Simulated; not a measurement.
**Ti₂Al₆O: geometry relaxation (part 2 of 3)**

Ti₂Al₆O (slab, 9 atoms in the cell); DFT, PBE, plane waves, PAW, Ueff = 40 eV on Ti d, no spin polarisation; cutoff 420 eV, 7×7×1 k-mesh, Gaussian smearing of 0.1 eV. The structure derives from an entry of the Crystallography Open Database. Some settings of this run were made unusual or wrong on purpose. The input holds or restrains some coordinates.

Geometry of the input (Å; fractional positions):
```
3.9333  0.0000  0.0000
0.0000  4.0077  0.0000
0.0000  0.0000  25.0747
Al 0.5000  0.0000  0.3390
Al 0.0000  0.5000  0.3390
Ti 0.0000  0.0000  0.4146
Al 0.5000  0.5000  0.4228
Al 0.0000  0.5000  0.4992
Ti 0.5000  0.0000  0.5059
Al 0.0000  0.0000  0.5837
Al 0.5000  0.5000  0.5838
O  0.5000  0.5000  0.6588
```

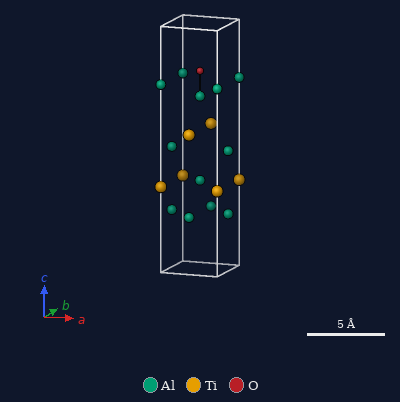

*The geometry at step 14 of the log (ball-and-stick view of the cell of the calculation, with the vacuum cut short, seen slightly off an axis).*

## What the program printed, continued
```
SCF iter   1: F=—  HF=-8744.733494 eV  |F-HF|=—  |Δ(HF+E_count)|=         —  Δρ=1.32e-2  dr2=1.14e0  ethr=2.39e-3  p=-0.355 e·Å  D=-1.63e-1 V/Å  ΔV_dip=4.07 eV  dr2_dipole=1.75e-2  V_vac-E_F(+/−)=8.28/4.20 eV  ⟨swp⟩=1.3  Hψ=2932  notcnv=0  defer=29
efield: sawtooth ramp at fractional position 0.9789 (handed on by an earlier solve), width 0.0400; the density the first Hamiltonian is built on has a dipole p = -0.355 e·Å; the dipole correction subtracts the counter field D = -1.63e-1 V/Å, which shifts the + side's vacuum level by +4.07 eV against the − side's; the planar-averaged density in the ramp window peaks in size at 2.9e-6 e/Å³
preconditioner: auto → LDOS  [metal: Δε(μ)=0.041 eV  Ē_g=6.413 eV  σ=0.100 eV  W_gap=0.23  n_scr=50 (ndim 8)  ℏωp=10.2 eV  f_vac=0.548  D(μ)=6.27/eV (n_scr^D=32)  β→1.0]
SCF iter   2: F=—  HF=-8744.512067 eV  |F-HF|=—  |Δ(HF+E_count)|=   2.21e-1  Δρ=5.54e-3  dr2=9.39e-2  ethr=2.38e-3  p=-0.337 e·Å  D=-1.54e-1 V/Å  ΔV_dip=3.87 eV  dr2_dipole=1.40e-2  V_vac-E_F(+/−)=8.07/4.20 eV  ⟨swp⟩=2.0  Hψ=938  notcnv=0  defer=29
SCF iter   3: F=—  HF=-8744.516162 eV  |F-HF|=—  |Δ(HF+E_count)|=   4.09e-3  Δρ=1.83e-3  dr2=1.95e-2  ethr=1.96e-4  p=-0.335 e·Å  D=-1.53e-1 V/Å  ΔV_dip=3.84 eV  dr2_dipole=2.66e-4  V_vac-E_F(+/−)=8.06/4.21 eV  ⟨swp⟩=2.8  Hψ=1054  notcnv=0  defer=43
SCF iter   4: F=—  HF=-8744.514246 eV  |F-HF|=—  |Δ(HF+E_count)|=   1.92e-3  Δρ=7.44e-4  dr2=2.71e-3  ethr=4.06e-5  p=-0.332 e·Å  D=-1.52e-1 V/Å  ΔV_dip=3.81 eV  dr2_dipole=2.03e-6  V_vac-E_F(+/−)=8.03/4.21 eV  ⟨swp⟩=2.8  Hψ=851  notcnv=0  defer=43
SCF iter   5: F=—  HF=-8744.513813 eV  |F-HF|=—  |Δ(HF+E_count)|=   4.33e-4  Δρ=2.30e-4  dr2=1.60e-4  ethr=5.65e-6  p=-0.331 e·Å  D=-1.52e-1 V/Å  ΔV_dip=3.80 eV  dr2_dipole=8.78e-8  V_vac-E_F(+/−)=8.02/4.21 eV  ⟨swp⟩=2.1  Hψ=792  notcnv=0  defer=43
SCF iter   6: F=-8744.513829 eV  HF=-8744.513829 eV  |F-HF|=3.47e-7  |Δ(HF+E_count)|=   1.66e-5  Δρ=8.64e-5  dr2=3.11e-5  ethr=2.08e-7  p=-0.331 e·Å  D=-1.51e-1 V/Å  ΔV_dip=3.80 eV  dr2_dipole=5.32e-6  V_vac-E_F(+/−)=8.01/4.21 eV  ⟨swp⟩=18.8  Hψ=3870  notcnv=0
SCF 2 converged in 6 iterations: F = -8744.513829 eV  dr2 = 3.11e-5
relax step   2: F+E_penalty+E_count = -8744.51382883 eV  Δ(F+E_penalty+E_count) = -1.527e0 eV  max|allowed force component| = 4.087e0 eV/Å  Δτ_max = 0.1950 Å  (6 SCF iters, dr2 threshold 1.00e-4 eV, accepted)
[... from here on the SCF iterations and repeated set-up lines of each step are left out, up to the last step ...]
SCF 3 converged in 7 iterations: F = -8745.505971 eV  dr2 = 1.53e-5
relax step   3: F+E_penalty+E_count = -8745.50597056 eV  Δ(F+E_penalty+E_count) = -9.921e-1 eV  max|allowed force component| = 2.471e0 eV/Å  Δτ_max = 0.1950 Å  (7 SCF iters, dr2 threshold 1.00e-4 eV, accepted)
SCF 4 converged in 6 iterations: F = -8746.298693 eV  dr2 = 1.41e-5
relax step   4: F+E_penalty+E_count = -8746.29869286 eV  Δ(F+E_penalty+E_count) = -7.927e-1 eV  max|allowed force component| = 2.137e0 eV/Å  Δτ_max = 0.2000 Å  (6 SCF iters, dr2 threshold 1.00e-4 eV, accepted)
SCF 5 converged in 6 iterations: F = -8746.916421 eV  dr2 = 8.14e-6
relax step   5: F+E_penalty+E_count = -8746.91642131 eV  Δ(F+E_penalty+E_count) = -6.177e-1 eV  max|allowed force component| = 1.816e0 eV/Å  Δτ_max = 0.2000 Å  (6 SCF iters, dr2 threshold 1.00e-4 eV, accepted)
SCF 6 converged in 6 iterations: F = -8747.388385 eV  dr2 = 4.93e-6
relax step   6: F+E_penalty+E_count = -8747.38838454 eV  Δ(F+E_penalty+E_count) = -4.720e-1 eV  max|allowed force component| = 1.535e0 eV/Å  Δτ_max = 0.1989 Å  (6 SCF iters, dr2 threshold 1.00e-4 eV, accepted)
SCF 7 converged in 6 iterations: F = -8747.829419 eV  dr2 = 3.03e-6
relax step   7: F+E_penalty+E_count = -8747.82941936 eV  Δ(F+E_penalty+E_count) = -4.410e-1 eV  max|allowed force component| = 1.280e0 eV/Å  Δτ_max = 0.2000 Å  (6 SCF iters, dr2 threshold 1.00e-4 eV, accepted)
SCF 8 converged in 6 iterations: F = -8748.286747 eV  dr2 = 1.04e-5
relax step   8: F+E_penalty+E_count = -8748.28674695 eV  Δ(F+E_penalty+E_count) = -4.573e-1 eV  max|allowed force component| = 1.146e0 eV/Å  Δτ_max = 0.2000 Å  (6 SCF iters, dr2 threshold 1.00e-4 eV, accepted)
SCF 9 converged in 6 iterations: F = -8748.655335 eV  dr2 = 6.70e-6
relax step   9: F+E_penalty+E_count = -8748.65533545 eV  Δ(F+E_penalty+E_count) = -3.686e-1 eV  max|allowed force component| = 9.809e-1 eV/Å  Δτ_max = 0.1947 Å  (6 SCF iters, dr2 threshold 1.00e-4 eV, accepted)
SCF 10 converged in 6 iterations: F = -8749.023043 eV  dr2 = 1.60e-5
relax step  10: F+E_penalty+E_count = -8749.02304330 eV  Δ(F+E_penalty+E_count) = -3.677e-1 eV  max|allowed force component| = 8.498e-1 eV/Å  Δτ_max = 0.2000 Å  (6 SCF iters, dr2 threshold 1.00e-4 eV, accepted)
SCF 11 converged in 6 iterations: F = -8749.336494 eV  dr2 = 6.19e-5
relax step  11: F+E_penalty+E_count = -8749.33649415 eV  Δ(F+E_penalty+E_count) = -3.135e-1 eV  max|allowed force component| = 7.514e-1 eV/Å  Δτ_max = 0.2000 Å  (6 SCF iters, dr2 threshold 1.00e-4 eV, accepted)
SCF 12 converged in 6 iterations: F = -8749.594356 eV  dr2 = 4.06e-5
relax step  12: F+E_penalty+E_count = -8749.59435594 eV  Δ(F+E_penalty+E_count) = -2.579e-1 eV  max|allowed force component| = 6.847e-1 eV/Å  Δτ_max = 0.2000 Å  (6 SCF iters, dr2 threshold 1.00e-4 eV, accepted)
SCF 13 converged in 6 iterations: F = -8749.787953 eV  dr2 = 1.66e-5
relax step  13: F+E_penalty+E_count = -8749.78795267 eV  Δ(F+E_penalty+E_count) = -1.936e-1 eV  max|allowed force component| = 5.757e-1 eV/Å  Δτ_max = 0.1950 Å  (6 SCF iters, dr2 threshold 1.00e-4 eV, accepted)
SCF 14 converged in 6 iterations: F = -8749.959353 eV  dr2 = 3.51e-6
relax step  14: F+E_penalty+E_count = -8749.95935329 eV  Δ(F+E_penalty+E_count) = -1.714e-1 eV  max|allowed force component| = 4.885e-1 eV/Å  Δτ_max = 0.1950 Å  (6 SCF iters, dr2 threshold 1.00e-4 eV, accepted)
SCF 15 converged in 5 iterations: F = -8750.109649 eV  dr2 = 4.02e-5
relax step  15: F+E_penalty+E_count = -8750.10964870 eV  Δ(F+E_penalty+E_count) = -1.503e-1 eV  max|allowed force component| = 3.894e-1 eV/Å  Δτ_max = 0.1974 Å  (5 SCF iters, dr2 threshold 1.00e-4 eV, accepted)
SCF 16 converged in 6 iterations: F = -8750.248446 eV  dr2 = 4.05e-6
relax step  16: F+E_penalty+E_count = -8750.24844639 eV  Δ(F+E_penalty+E_count) = -1.388e-1 eV  max|allowed force component| = 3.038e-1 eV/Å  Δτ_max = 0.2000 Å  (6 SCF iters, dr2 threshold 9.64e-5 eV, accepted)
SCF 17 converged in 6 iterations: F = -8750.359042 eV  dr2 = 5.39e-6
relax step  17: F+E_penalty+E_count = -8750.35904244 eV  Δ(F+E_penalty+E_count) = -1.106e-1 eV  max|allowed force component| = 2.225e-1 eV/Å  Δτ_max = 0.2000 Å  (6 SCF iters, dr2 threshold 5.62e-5 eV, accepted)
SCF 18 converged in 6 iterations: F = -8750.436779 eV  dr2 = 1.16e-5
relax step  18: F+E_penalty+E_count = -8750.43677914 eV  Δ(F+E_penalty+E_count) = -7.774e-2 eV  max|allowed force component| = 1.697e-1 eV/Å  Δτ_max = 0.2000 Å  (6 SCF iters, dr2 threshold 2.66e-5 eV, accepted)
SCF 19 converged in 6 iterations: F = -8750.485868 eV  dr2 = 1.26e-5
relax step  19: F+E_penalty+E_count = -8750.48586796 eV  Δ(F+E_penalty+E_count) = -4.909e-2 eV  max|allowed force component| = 1.494e-1 eV/Å  Δτ_max = 0.2000 Å  (6 SCF iters, dr2 threshold 1.54e-5 eV, accepted)
SCF 20 converged in 6 iterations: F = -8750.517199 eV  dr2 = 1.39e-6
relax step  20: F+E_penalty+E_count = -8750.51719917 eV  Δ(F+E_penalty+E_count) = -3.133e-2 eV  max|allowed force component| = 1.318e-1 eV/Å  Δτ_max = 0.2000 Å  (6 SCF iters, dr2 threshold 1.30e-5 eV, accepted)
SCF 21 converged in 6 iterations: F = -8750.532105 eV  dr2 = 1.22e-6
relax step  21: F+E_penalty+E_count = -8750.53210490 eV  Δ(F+E_penalty+E_count) = -1.491e-2 eV  max|allowed force component| = 6.753e-2 eV/Å  Δτ_max = 0.2000 Å  (6 SCF iters, dr2 threshold 1.35e-5 eV, accepted)
SCF 22 converged in 7 iterations: F = -8750.536242 eV  dr2 = 2.29e-7
relax step  22: F+E_penalty+E_count = -8750.53624248 eV  Δ(F+E_penalty+E_count) = -4.138e-3 eV  max|allowed force component| = 2.116e-2 eV/Å  Δτ_max = 0.1123 Å  (7 SCF iters, dr2 threshold 1.20e-6 eV, accepted)
iter 1 solved again at ethr=4.77e-10 eV; its pass at ethr=3.10e-3 eV (dr2=2.29e-7 eV) is discarded
SCF iter   1: F=—  HF=-8750.536242 eV  |F-HF|=—  |Δ(HF+E_count)|=         —  Δρ=7.04e-6  dr2=2.29e-7  ethr=4.77e-10  p=-0.002 e·Å  D=-7.40e-4 V/Å  ΔV_dip=0.02 eV  dr2_dipole=3.87e-9  V_vac-E_F(+/−)=4.25/4.23 eV  ⟨swp⟩=1.0  Hψ=1440  notcnv=0
efield: sawtooth ramp at fractional position 0.9789 (handed on by an earlier solve), width 0.0400; the density the first Hamiltonian is built on has a dipole p = -0.002 e·Å; the dipole correction subtracts the counter field D = -7.40e-4 V/Å, which shifts the + side's vacuum level by +0.02 eV against the − side's; the planar-averaged density in the ramp window peaks in size at 4.9e-6 e/Å³
preconditioner: auto → LDOS  [metal: Δε(μ)=0.026 eV  Ē_g=5.706 eV  σ=0.100 eV  W_gap=0.14  n_scr=50 (ndim 8)  ℏωp=10.2 eV  f_vac=0.429  D(μ)=3.60/eV (n_scr^D=10)  β→1.0]
SCF iter   2: F=-8750.536242 eV  HF=-8750.536243 eV  |F-HF|=4.57e-8  |Δ(HF+E_count)|=   2.45e-7  Δρ=4.26e-6  dr2=8.21e-8  ethr=2.08e-10  p=-0.002 e·Å  D=-7.31e-4 V/Å  ΔV_dip=0.02 eV  dr2_dipole=5.52e-10  V_vac-E_F(+/−)=4.25/4.23 eV  ⟨swp⟩=5.6  Hψ=2351  notcnv=0
SCF 23 converged in 2 iterations: F = -8750.536242 eV  dr2 = 8.21e-8
relax step  23: F+E_penalty+E_count = -8750.53624248 eV  Δ(F+E_penalty+E_count) = -2.312e-9 eV  max|allowed force component| = 2.164e-2 eV/Å  Δτ_max = 0.0000 Å  (2 SCF iters, accepted)
SCF converged after 2 iterations
Free energy (F): -8750.536242 eV
Harris-Foulkes:  -8750.536243 eV  (|F-HF|=4.57e-8)
Internal energy: -8750.518258 eV  (E = F + TS)
E sigma→0 (E₀):  -8750.527250 eV
Entropy (-TS):   -0.017984 eV (-1.998 meV/atom)
Fermi energy:    1.545805 eV
Dipole field:    D = -0.000753 V/Å  (p = -0.001645 e·Å, saw-weighted, corrected)
Work function:   Φ+ = 4.2528 eV   Φ− = 4.2339 eV
Levels:          The Fermi level and band energies are counted from a zero that moves with the ramp; work functions are not
--- Per-component energies (eV) ---
  E_band       = -924.406619
  E_kinetic    = 803.235877
  E_local      = -17650.729172  (includes V_loc(G=0)·N_el)
  E_nonlocal   = 95.714567
  E_hartree    = 8337.322428
  E_xc         = -491.932839
  E_vxc        = -490.678505  (∫ρ·V_xc dr)
  E_hubbard    = 0.743120  (on-site DFT+U / exact-exchange correction)
  E_vhub       = 0.740918  (the Hubbard potential's part of the band-sum identity)
  E_paw        = -5029.802536  (= ΣΔE_a)
  E_vpaw       = -357.372464  (= ΣTr[D̂ρ^β])
  E_aug_tail   = 0.002565  (compensation charges beyond the density's cutoff)
  E_efield     = 0.000001  (sawtooth field / dipole correction)
  E_vefield    = 0.030261  (∫n·V_field dr)
  E_ewald      = 5184.927732
  E_smearing   = -0.017984  (= −TS)
  E_closure    = 0.000000  (closes the sum)
  Σ components = -8750.536242   (vs F -8750.536242, Δ=0.00e0)
--- Forces (eV/Å), atoms counted from 1 ---
  atom   1  Al     0.00000000     0.00000000    -3.00189365
  atom   2  Al     0.00000000     0.00000000    -2.91044153
  atom   3  Ti     0.00000000     0.00000000     5.15513193
  atom   4  Al     0.00000000     0.00000000     0.77110536
  atom   5  Al     0.00000000     0.00000000     0.01951490
  atom   6  Ti     0.00000000     0.00000000    -0.02164083
  atom   7  Al     0.00000000     0.00000000    -0.00364652
  atom   8  Al     0.00000000     0.00000000     0.00049927
  atom   9  O      0.00000000     0.00000000    -0.00855424
  max |Σ_I F_I| component: 7.47e-5 eV/Å
--- Band table (eV; the first three rows and the last of 16) ---
  k-point 0: bands = ["-69.5929", "-69.3681", "-45.3299", "-45.3268", "-45.3233", "-45.0861", "-45.0800", "-45.0526", "-16.4113", "-9.7085", "-6.6989", "-5.4999", "-4.0234", "-2.5014", "-2.1410", "-1.7496", "-1.6758", "-1.2939", "-0.9936", "-0.7610", "0.9265", "1.6033", "2.0207", "2.0433", "2.3175", "2.9849", "3.0668", "3.4201", "3.4514", "3.5641", "4.3149", "4.5737", "4.9714"]
  k-point 1: bands = ["-69.5930", "-69.3678", "-45.3299", "-45.3267", "-45.3241", "-45.0865", "-45.0799", "-45.0526", "-16.4008", "-9.5156", "-6.5014", "-5.3255", "-3.9115", "-2.8231", "-2.7903", "-2.1805", "-1.6381", "-1.2719", "-0.7982", "-0.5074", "0.2900", "1.3834", "1.5437", "2.1173", "2.4820", "2.8810", "3.0918", "3.4559", "3.6322", "3.6805", "4.5457", "4.8237", "5.0081"]
  k-point 2: bands = ["-69.5930", "-69.3665", "-45.3298", "-45.3266", "-45.3260", "-45.0879", "-45.0798", "-45.0524", "-16.3771", "-8.9395", "-5.9504", "-5.0184", "-4.5721", "-3.6949", "-3.1652", "-2.0214", "-1.5971", "-1.5503", "-0.5730", "-0.4579", "-0.2070", "0.2200", "1.1941", "1.9344", "2.4353", "2.9017", "2.9280", "3.8602", "3.8844", "4.0629", "4.2481", "4.4704", "5.0681"]
  k-point 15: bands = ["-69.5927", "-69.3679", "-45.3353", "-45.3274", "-45.3262", "-45.0893", "-45.0841", "-45.0520", "-16.3109", "-6.1598", "-5.0947", "-4.3770", "-3.4137", "-3.3319", "-2.9291", "-2.8267", "-2.7678", "-1.8678", "-1.7308", "-1.3587", "-0.9791", "-0.6858", "-0.4204", "-0.0750", "0.4672", "0.8916", "1.7119", "1.8186", "2.3154", "3.0964", "3.4182", "3.5348", "4.3165"]
Occupation matrices written to [file]
--- Relaxed structure (23 steps of the walk, 23 accepted, 0 SCFs on fresh bases) ---
  F+E_penalty+E_count = -8750.53624248 eV   max|allowed force component| = 2.164e-2 eV/Å
  atoms:
    - { symbol: Al, position: [0.5, 0.0, 0.3389866199] }
    - { symbol: Al, position: [0.0, 0.5, 0.3389866199] }
    - { symbol: Ti, position: [0.0, 0.0, 0.4145827907] }
    - { symbol: Al, position: [0.5, 0.5, 0.4227658128] }
    - { symbol: Al, position: [0.0, 0.5, 0.5124775590384345] }
    - { symbol: Ti, position: [0.5, 0.0, 0.5827484646668589] }
    - { symbol: Al, position: [0.0, 0.0, 0.7456790671868083] }
    - { symbol: Al, position: [0.5, 0.5, 0.6774891845797364] }
    - { symbol: O, position: [0.5, 0.5, 0.7453657901733396] }
```

## Trajectory as extended XYZ (Å, eV, eV/Å), 23 frames, from step=1 to step=23
```
9
Lattice="3.9333 0.0000 0.0000 0.0000 4.0077 0.0000 0.0000 0.0000 25.0747" Properties=species:S:1:pos:R:3:forces:R:3 step=1 energy=-8742.98650
Al    1.9666    0.0000    8.5000    0.0000   0.0000  -2.9414
Al    0.0000    2.0039    8.5000    0.0000   0.0000  -2.8069
Ti    0.0000    0.0000   10.3956    0.0000   0.0000  -1.5620
Al    1.9666    2.0039   10.6007    0.0000   0.0000  -1.4474
Al    0.0000    2.0039   12.5176    0.0000   0.0000   1.5687
Ti    1.9666    0.0000   12.6848    0.0000   0.0000   2.2791
Al    0.0000    0.0000   14.6349    0.0000   0.0000   3.4098
Al    1.9666    2.0039   14.6392    0.0000   0.0000   5.5235
O     1.9666    2.0039   16.5192    0.0000   0.0000  -4.0221
9
Lattice="3.9333 0.0000 0.0000 0.0000 4.0077 0.0000 0.0000 0.0000 25.0747" Properties=species:S:1:pos:R:3:forces:R:3 step=2 energy=-8744.51383
Al    1.9666    0.0000    8.5000    0.0000   0.0000  -2.9274
Al    0.0000    2.0039    8.5000    0.0000   0.0000  -2.8002
Ti    0.0000    0.0000   10.3956    0.0000   0.0000  -0.2193
Al    1.9666    2.0039   10.6007    0.0000   0.0000  -0.8516
Al    0.0000    2.0039   12.6068    0.0000   0.0000   1.1133
Ti    1.9666    0.0000   12.8170    0.0000   0.0000   1.0805
Al    0.0000    0.0000   14.8299    0.0000   0.0000   3.0372
Al    1.9666    2.0039   14.7463    0.0000   0.0000   4.0869
O     1.9666    2.0039   16.5081    0.0000   0.0000  -2.5221
9
Lattice="3.9333 0.0000 0.0000 0.0000 4.0077 0.0000 0.0000 0.0000 25.0747" Properties=species:S:1:pos:R:3:forces:R:3 step=3 energy=-8745.50597
Al    1.9666    0.0000    8.5000    0.0000   0.0000  -3.0103
Al    0.0000    2.0039    8.5000    0.0000   0.0000  -2.8491
Ti    0.0000    0.0000   10.3956    0.0000   0.0000   0.5326
Al    1.9666    2.0039   10.6007    0.0000   0.0000  -0.4883
Al    0.0000    2.0039   12.6816    0.0000   0.0000   0.9097
Ti    1.9666    0.0000   12.8985    0.0000   0.0000   0.9825
Al    0.0000    0.0000   15.0250    0.0000   0.0000   2.4715
Al    1.9666    2.0039   14.8593    0.0000   0.0000   0.4521
O     1.9666    2.0039   16.4897    0.0000   0.0000   0.9974
```

Run time: the run behind this (9 atoms in its input) took 5.2 min of wall time on one thread of Intel Xeon 6975P-C (Granite Rapids), with a peak memory of 0.74 GiB. Launch command: `dft run input.yaml --threads 1 --pin off --max-ram 2560MiB --backend cpu --events-out ev --progress --plain --runs-dir out`. The host was shared, so the time is rough. The program was a development build.
